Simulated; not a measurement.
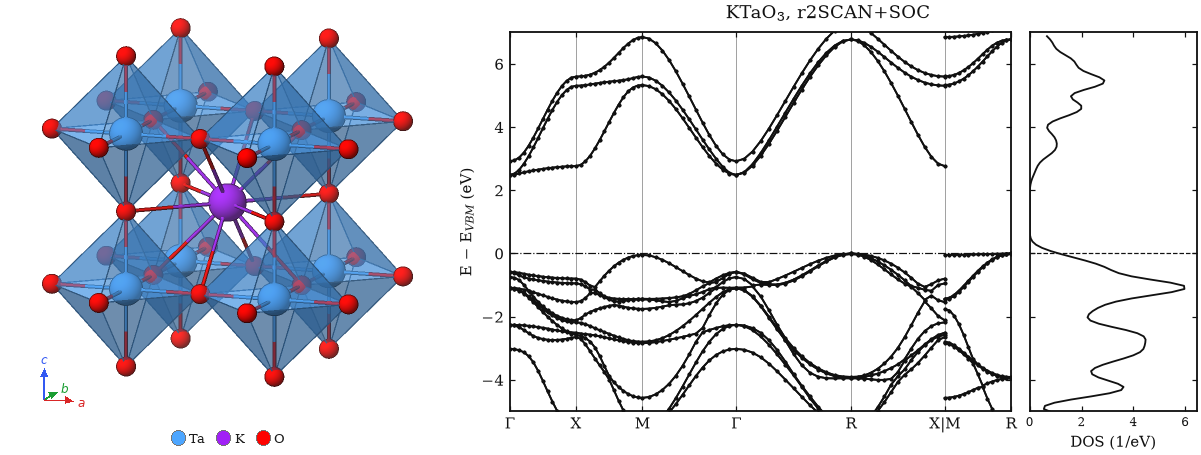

Band structure and density of states, beside the structure. Energies are counted from the top of the valence band. The DOS curve is built from the levels of the k mesh with Gaussians 0.55 eV wide, which also blur the band edges; ripples of that width can come from the mesh.

System: cubic perovskite-type KTaO₃, space group Pm-3m (No. 221), 5 atoms in the cell.

```cif
data_structure
_symmetry_space_group_name_H-M 'Pm-3m'
_symmetry_Int_Tables_number 221
_cell_length_a 3.9883
_cell_length_b 3.9883
_cell_length_c 3.9883
_cell_angle_alpha 90.000
_cell_angle_beta 90.000
_cell_angle_gamma 90.000
_cell_volume 63.44
loop_
_atom_site_label
_atom_site_type_symbol
_atom_site_symmetry_multiplicity
_atom_site_Wyckoff_symbol
_atom_site_fract_x
_atom_site_fract_y
_atom_site_fract_z
_atom_site_occupancy
Ta1 Ta 1 a 0.00000 0.00000 0.00000 1
K1 K 1 b 0.50000 0.50000 0.50000 1
O1 O 3 d 0.00000 0.00000 0.50000 1
```

r2SCAN, built-in PAW, spin-orbit coupling, no magnetisation, 7×7×7 k mesh, 500 eV cutoff, Fermi-Dirac smearing of 0.05 eV.

> Metal, semiconductor or insulator, and what is the gap?

A semiconductor. The gap along this path is 2.48 eV and indirect, from the valence-band top at R to the conduction-band bottom at Γ; the smallest direct gap is 3.06 eV, at Γ. At M the top valence band lies only 0.05 eV lower.

> How much do the top valence band and the lowest conduction band disperse along the path?

The top valence band spans 1.1 eV and the lowest conduction band 4.3 eV.

The PAW data sets were made with another functional. LDA, GGA and most meta-GGA functionals understate gaps.

The r2SCAN band structure with spin-orbit coupling behind this (5 atoms in its input) needed 52 s of wall time on 2 threads of Arm Neoverse V1, with a peak memory of 0.74 GiB. Command: `dft run input.yaml --threads 2 --pin off --max-ram 5632MiB --backend cpu --events-out ev --progress --plain --runs-dir out`. The host was shared, and the program was a development build.
